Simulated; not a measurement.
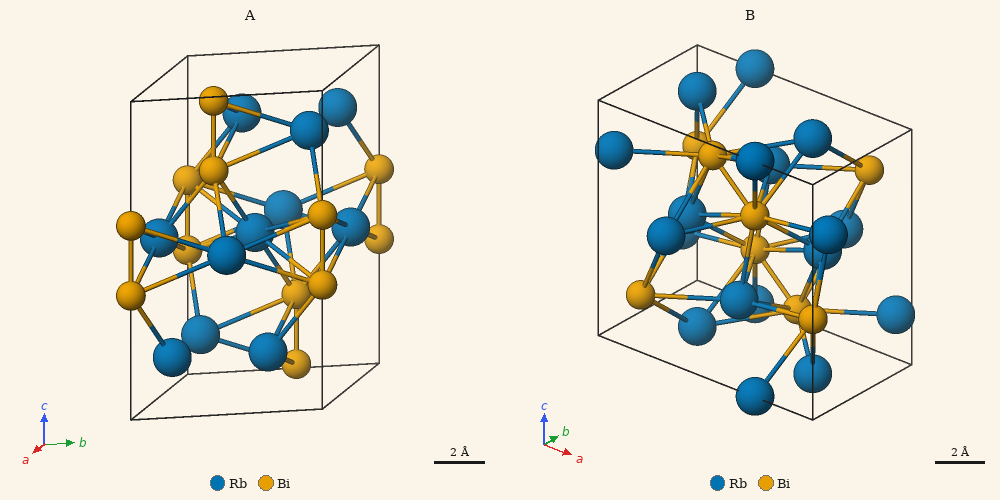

Two structures of Rb$_{3}$Bi$_{2}$, each relaxed to rest (conventional cells in solid outline, small ones repeated, not to one scale). Method: DFT PBE, scalar-relativistic, plane waves, PAW, without spin polarisation.

Name structures A and B.

Answer. A: 15 atoms a cell on a rhombohedral (trigonal R) lattice, R-3m. B: 20 atoms a cell on a base-centred monoclinic lattice, C2/c.

What is the energy order of the two?

Answer. B is lower, by 163 meV/atom at this level of theory (energies at zero smearing). Volumes: A 49.3, B 48.4 Å³/atom.

One or both may be structure types tried for this composition rather than known phases.

Timing: of two timed runs behind this (PBE cell relaxation; inputs of 5 to 10 atoms), the shorter took 83 s of wall time and the longer 7.8 min, on one thread of Arm Neoverse V2. The hosts were shared, and the program was a development build.
